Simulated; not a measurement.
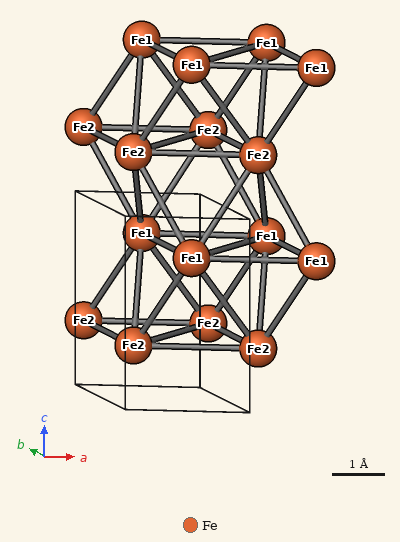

**Figure 1.** The structure as given in the input (ball-and-stick view of the cell of the calculation, repeated 2 × 2 × 2, seen slightly off an axis; atoms are numbered from 1 in the order of the input).

## Fe: one change and its effect

System: Fe (2 atoms in the cell).
Method of run 1: Kohn-Sham DFT of a periodic cell, PBEsol, built-in PAW, spin-polarised.

The structure derives from a Materials Project entry. Text and figures count atoms from 1; the logs count them from 0 in places.

## Input file, run 1
```yaml
crystal:
  lattice:
    - [2.4341575853, 0.0, 0.0]
    - [-1.2170787927, 2.1080423057, 0.0]
    - [0.0, 0.0, 3.84193447]
  atoms:
    - { symbol: Fe, position: [0.6666666667, 0.3333333333, 0.75], spin: 3.0 }
    - { symbol: Fe, position: [0.3333333333, 0.6666666667, 0.25], spin: -3.0 }
hamiltonian:
  xc: pbesol
  pseudopotentials: { kind: paw }
magnetization:
  spin_polarized: true
kpoints:
  mp_grid: { grid: [12, 12, 7] }
scf:
  occupations: { method: fermi_dirac, width: 0.05 }
output:
  forces: true
  stress: true
  eigenvalues: true
```

Command:
```bash
dft run input.yaml --threads 2 --pin off --max-ram 5632MiB --backend cpu --events-out ev --progress --plain --runs-dir out
```

Hardware: 2 threads of Arm Neoverse V2, 24 GiB of memory available, shared host.

## Output, shortened to warnings, some set-up lines, iterations and results (run 1)
```
WARN: the starting moments were not kept: the SCF closed with an absolute magnetisation of 5.0e-6 μB, where they sum to 6 μB in size (2 sites). That is at most 0.1 of that sum. Measured as dr2_m measures the in/out step, that magnetisation stands 2.3e-11 eV from none, at or under the dr2_threshold of 1.0e-7 eV: it is no larger than a step whose dr2_m would equal this threshold. The system may …
Basis set: ecut = 420 eV, 391 PW (Γ), exchange–correlation on 36×36×54 points (8 copies of the dense FFT grid, shifted against one another)
Symmetry: 12 space group operations
k-points: 76 of 1008 (time reversal used)
Initial density: superposition of atomic densities (chi_scale 0.1, normalization cell)
[...]
SCF iter   1: F=—  HF=-8900.477774 eV  |F-HF|=—  |Δ(HF+E_count)|=         —  Δρ=2.84e-1 (↑2.84e-1 ↓2.84e-1)  dr2=6.30e0  dr2_m=1.23e1  M=0.000 μB ∫|m|=1.535 μB  β_m=0.30  …
SCF iter   2: F=—  HF=-8897.030841 eV  |F-HF|=—  |Δ(HF+E_count)|=    3.45e0  Δρ=1.65e-1 (↑1.65e-1 ↓1.65e-1)  dr2=7.96e-1  dr2_m=4.67e0  M=-0.000 μB ∫|m|=1.832 μB  β_m=0.49  …
SCF iter   3: F=—  HF=-8897.717973 eV  |F-HF|=—  |Δ(HF+E_count)|=   6.87e-1  Δρ=9.67e-2 (↑9.67e-2 ↓9.67e-2)  dr2=5.31e-1  dr2_m=1.50e0  M=0.000 μB ∫|m|=1.215 μB  β_m=0.54  …
SCF iter   4: F=—  HF=-8897.761275 eV  |F-HF|=—  |Δ(HF+E_count)|=   4.33e-2  Δρ=2.84e-2 (↑2.84e-2 ↓2.84e-2)  dr2=3.27e-2  dr2_m=1.34e-1  M=-0.000 μB ∫|m|=0.591 μB  β_m=0.77  …
SCF iter   5: F=—  HF=-8897.728408 eV  |F-HF|=—  |Δ(HF+E_count)|=   3.29e-2  Δρ=5.75e-3 (↑5.75e-3 ↓5.75e-3)  dr2=1.28e-2  dr2_m=1.58e-3  M=-0.000 μB ∫|m|=0.070 μB  β_m=0.77  …
[... 5 lines ...]
SCF iter  11: F=—  HF=-8897.763154 eV  |F-HF|=—  |Δ(HF+E_count)|=   1.73e-7  Δρ=1.64e-5 (↑1.64e-5 ↓1.24e-5)  dr2=1.08e-7  dr2_m=3.34e-9  M=-0.000 μB ∫|m|=0.000 μB  β_m=0.82  …
SCF iter  12: F=—  HF=-8897.763154 eV  |F-HF|=—  |Δ(HF+E_count)|=   6.77e-8  Δρ=4.17e-6 (↑4.17e-6 ↓1.47e-6)  dr2=3.61e-9  dr2_m=1.31e-9  M=-0.000 μB ∫|m|=0.000 μB  β_m=0.78  …
SCF iter  13: F=—  HF=-8897.763154 eV  |F-HF|=—  |Δ(HF+E_count)|=  5.35e-10  Δρ=6.02e-7 (↑6.02e-7 ↓5.91e-7)  dr2=1.49e-10  dr2_m=3.39e-12  M=-0.000 μB ∫|m|=0.000 μB  β_m=0.71 …
SCF iter  14: F=-8897.763154 eV  HF=-8897.763154 eV  |F-HF|=3.91e-10  |Δ(HF+E_count)|=  7.28e-12  Δρ=7.82e-7 (↑7.82e-7 ↓6.30e-7)  dr2=4.16e-10  dr2_m=2.21e-12  M=-0.000 μB …
SCF 1 converged in 14 iterations: F = -8897.763154 eV  dr2 = 4.16e-10
WARN: the starting moments were not kept: the SCF closed with an absolute magnetisation of 5.0e-6 μB, where they sum to 6 μB in size (2 sites). That is at most 0.1 of that sum. Measured as dr2_m measures the in/out step, that magnetisation stands 2.3e-11 eV from none, at or under the dr2_threshold …
SCF converged after 14 iterations
Magnetization: -0.0000 μB (16.0000 up, 16.0000 down)
Absolute magnetization: 0.0000 μB (∫|ρ↑−ρ↓|, with the PAW one-centre terms)
Spin contamination: 0.0000 ħ² per cell (⟨S²⟩ above its minimum at these occupations)
Per-site moments (μB) at R_I (Å): [(2.373838451908846e-6, 0.9818155270763972), (-2.50226957274639e-6, 0.9818155270763972)]
Free energy (F): -8897.763154 eV
Harris-Foulkes:  -8897.763154 eV  (|F-HF|=3.91e-10)
Internal energy: -8897.743686 eV  (E = F + TS)
E sigma→0 (E₀):  -8897.753420 eV
Entropy (-TS):   -0.019468 eV (-9.734 meV/atom)
Fermi energy:    21.803960 eV
--- Per-component energies (eV) ---
  E_band       = -330.508567
  E_kinetic    = 713.439390
  E_local      = -3767.870486  (includes V_loc(G=0)·N_el)
  E_nonlocal   = 428.117038
  E_hartree    = 1595.434275
  E_xc         = -238.614617
  E_vxc        = -308.707320  (∫ρ·V_xc dr)
  E_paw        = -2663.939935  (= ΣΔE_a)
  E_vpaw       = -586.358354  (= ΣTr[D̂ρ^β])
[...]
```

For run 2 the input was changed thus:
```diff
-    - { symbol: Fe, position: [0.3333333333, 0.6666666667, 0.25], spin: -3.0 }
+    - { symbol: Fe, position: [0.3333333333, 0.6666666667, 0.25], spin: 3.0 }
```

Predict how the results change.

The energy is the same within 0.01 meV per atom. The SCF takes 11 iterations against 14. On the same kind of shared host run 2 took about 0.18 times as long.

## Output, shortened to warnings, some set-up lines, iterations and results (run 2)
```
WARN: the starting moments were not kept: the SCF closed with an absolute magnetisation of 1.2e-6 μB, where they sum to 6 μB in size (2 sites). That is at most 0.1 of that sum. Measured as dr2_m measures the in/out step, that magnetisation stands 1.3e-12 eV from none, at or under the dr2_threshold of 1.0e-7 eV: it is no larger than a step whose dr2_m would equal this threshold. The system may …
Basis set: ecut = 420 eV, 391 PW (Γ), exchange–correlation on 36×36×54 points (8 copies of the dense FFT grid, shifted against one another)
Symmetry: 24 space group operations
k-points: 76 of 1008
Initial density: superposition of atomic densities (chi_scale 0.1, normalization cell)
[...]
SCF iter   1: F=—  HF=-8901.004425 eV  |F-HF|=—  |Δ(HF+E_count)|=         —  Δρ=4.18e-1 (↑4.18e-1 ↓2.16e-1)  dr2=6.42e0  dr2_m=1.77e1  M=0.662 μB ∫|m|=0.716 μB  β_m=0.30  …
SCF iter   2: F=—  HF=-8897.409411 eV  |F-HF|=—  |Δ(HF+E_count)|=    3.60e0  Δρ=2.52e-1 (↑2.52e-1 ↓1.85e-1)  dr2=8.31e-1  dr2_m=8.55e0  M=0.697 μB ∫|m|=0.736 μB  β_m=0.57  …
SCF iter   3: F=—  HF=-8898.642365 eV  |F-HF|=—  |Δ(HF+E_count)|=    1.23e0  Δρ=1.44e-1 (↑1.44e-1 ↓2.93e-2)  dr2=2.60e0  dr2_m=9.75e-1  M=0.164 μB ∫|m|=0.200 μB  β_m=0.50  …
SCF iter   4: F=—  HF=-8897.714534 eV  |F-HF|=—  |Δ(HF+E_count)|=   9.28e-1  Δρ=2.37e-2 (↑3.47e-3 ↓2.37e-2)  dr2=5.51e-2  dr2_m=2.85e-2  M=0.073 μB ∫|m|=0.104 μB  β_m=0.75  …
SCF iter   5: F=—  HF=-8897.769299 eV  |F-HF|=—  |Δ(HF+E_count)|=   5.48e-2  Δρ=8.88e-3 (↑7.92e-3 ↓8.88e-3)  dr2=3.27e-2  dr2_m=3.14e-4  M=0.004 μB ∫|m|=0.020 μB  β_m=0.87  …
SCF iter   6: F=—  HF=-8897.763104 eV  |F-HF|=—  |Δ(HF+E_count)|=   6.19e-3  Δρ=1.29e-3 (↑5.94e-4 ↓1.29e-3)  dr2=4.28e-4  dr2_m=3.05e-5  M=-0.003 μB ∫|m|=0.003 μB  β_m=0.80  …
SCF iter   7: F=—  HF=-8897.763154 eV  |F-HF|=—  |Δ(HF+E_count)|=   5.04e-5  Δρ=2.96e-4 (↑1.52e-4 ↓2.96e-4)  dr2=1.73e-5  dr2_m=2.62e-6  M=-0.001 μB ∫|m|=0.001 μB  β_m=0.90  …
SCF iter   8: F=—  HF=-8897.763154 eV  |F-HF|=—  |Δ(HF+E_count)|=   1.32e-7  Δρ=1.67e-5 (↑1.54e-5 ↓1.67e-5)  dr2=1.68e-8  dr2_m=3.85e-8  M=0.000 μB ∫|m|=0.000 μB  β_m=0.89  …
SCF iter   9: F=—  HF=-8897.763154 eV  |F-HF|=—  |Δ(HF+E_count)|=   3.74e-8  Δρ=1.72e-5 (↑7.92e-6 ↓1.72e-5)  dr2=9.98e-9  dr2_m=2.56e-8  M=0.000 μB ∫|m|=0.000 μB  β_m=0.94  …
SCF iter  10: F=—  HF=-8897.763154 eV  |F-HF|=—  |Δ(HF+E_count)|=   4.95e-9  Δρ=1.56e-6 (↑1.56e-6 ↓1.51e-6)  dr2=1.22e-9  dr2_m=3.78e-12  M=-0.000 μB ∫|m|=0.000 μB  β_m=0.90  …
SCF iter  11: F=-8897.763154 eV  HF=-8897.763154 eV  |F-HF|=1.40e-10  |Δ(HF+E_count)|=  8.37e-11  Δρ=6.04e-7 (↑5.17e-7 ↓6.04e-7)  dr2=1.70e-10  dr2_m=5.90e-13  M=-0.000 μB …
SCF 1 converged in 11 iterations: F = -8897.763154 eV  dr2 = 1.70e-10
WARN: the starting moments were not kept: the SCF closed with an absolute magnetisation of 1.2e-6 μB, where they sum to 6 μB in size (2 sites). That is at most 0.1 of that sum. Measured as dr2_m measures the in/out step, that magnetisation stands 1.3e-12 eV from none, at or under the dr2_threshold …
SCF converged after 11 iterations
Magnetization: -0.0000 μB (16.0000 up, 16.0000 down)
Absolute magnetization: 0.0000 μB (∫|ρ↑−ρ↓|, with the PAW one-centre terms)
Spin contamination: 0.0000 ħ² per cell (⟨S²⟩ above its minimum at these occupations)
Per-site moments (μB) at R_I (Å): [(-5.934575270256253e-7, 0.9818155270763972), (-5.934575273908284e-7, 0.9818155270763972)]
Free energy (F): -8897.763154 eV
Harris-Foulkes:  -8897.763154 eV  (|F-HF|=1.40e-10)
Internal energy: -8897.743686 eV  (E = F + TS)
E sigma→0 (E₀):  -8897.753420 eV
Entropy (-TS):   -0.019468 eV (-9.734 meV/atom)
Fermi energy:    21.803963 eV
--- Per-component energies (eV) ---
  E_band       = -330.508491
  E_kinetic    = 713.439395
  E_local      = -3767.870216  (includes V_loc(G=0)·N_el)
  E_nonlocal   = 428.116954
  E_hartree    = 1595.434063
  E_xc         = -238.614630
  E_vxc        = -308.707337  (∫ρ·V_xc dr)
  E_paw        = -2663.939901  (= ΣΔE_a)
  E_vpaw       = -586.358350  (= ΣTr[D̂ρ^β])
[...]
```

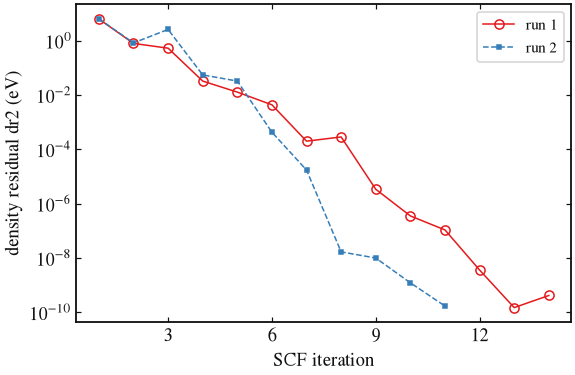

**Figure 2.** Convergence of the two runs: density residual dr2 against the SCF iteration. Run 1 takes 14 iterations in all, and run 2 takes 11.

## The two runs side by side

```tsv
quantity	run 1	run 2
outcome	converged	converged
free energy per atom (eV)	−4448.8816	−4448.8816
energy per atom, smearing taken to zero (eV)	−4448.8767	−4448.8767
gap on the mesh (eV)	0.00	0.00
net moment of the cell (μB)	0.00	0.00
absolute moment of the cell (μB)	0.00	0.00
pressure (GPa)	−1.45	−1.45
largest force (eV/Å)	0.000	0.000
SCF iterations	14	11
irreducible k-points	76	76
plane waves at Γ	391	391
wall time (shared host)	21 s	3.7 s
```

For both runs: Warnings: starting moments were lost or changed.
